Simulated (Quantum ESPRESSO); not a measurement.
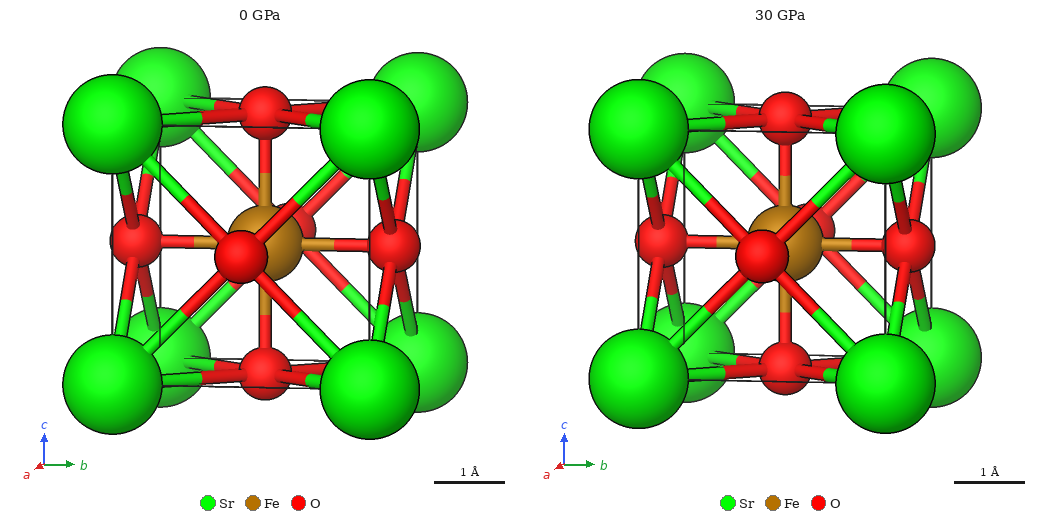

SrFeO₃, cubic perovskite, space group Pm-3m (No. 221), relaxed (cell and atoms) under a series of hydrostatic pressures; the conventional cell is drawn at the lowest and the highest, to one scale (sticks follow a distance rule). The start was a structure listed in the Materials Project.

Alike in all runs: Quantum ESPRESSO 7.5; functional PBEsol; potentials GBRV 1.5 PBEsol; cutoff 871 eV; k mesh 5 × 5 × 5 on the run's cell of 5 atoms; occupations fermi-dirac, width 0.05 eV; collinear spin, ferromagnetic start; no spin-orbit coupling.

| pressure (GPa) | volume (Å³/atom) | a (Å) | moment (μB/atom) |
| --- | --- | --- | --- |
| 0.0 | 10.781 | 3.778 | 0.62 |
| 2.0 | 10.666 | 3.764 | 0.62 |
| 5.0 | 10.507 | 3.745 | 0.62 |
| 10.0 | ? | ? | ? |
| 20.0 | 9.864 | 3.667 | 0.62 |
| 30.0 | 9.519 | 3.624 | 0.60 |

### Fit a third-order Birch-Murnaghan equation to the rows given and use it to fill in the volume that is left out.

The fit gives V0 = 10.78 Å³/atom, B0 = 189 GPa and B0′ = 4.0, which puts the volume at 10.0 GPa at 10.27 Å³/atom. The run gave volume 10.268 Å³/atom; a 3.717 Å; moment 0.62 μB/atom.

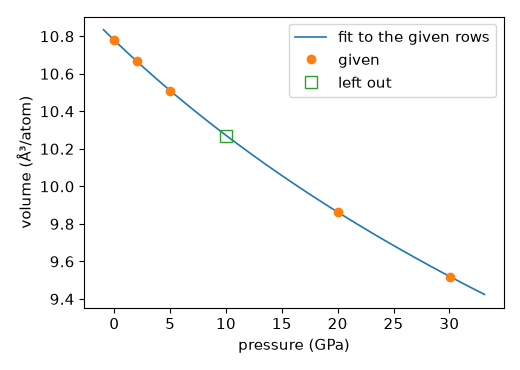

Volume against pressure, with the fit. The structure was kept in its own symmetry, so a change to another phase within this range wouldn't be seen.

Caveat: the k mesh is coarse; a cell with one magnetic atom can't hold antiferromagnetic order, which such compounds often take.

Time and hardware: 6 timed runs behind this (PBEsol cell relaxation; inputs of 5 atoms) took 3.2 to 4 min of wall time each (median 3.3 min), on 2 MPI ranks of Intel Xeon Platinum 8259CL (Skylake/Cascade Lake). Launch command: `OMP_NUM_THREADS=1 mpirun -n 2 pw.x -nk 2 -in pw.in > pw.out`. The hosts were shared with other jobs, which can slow a run.
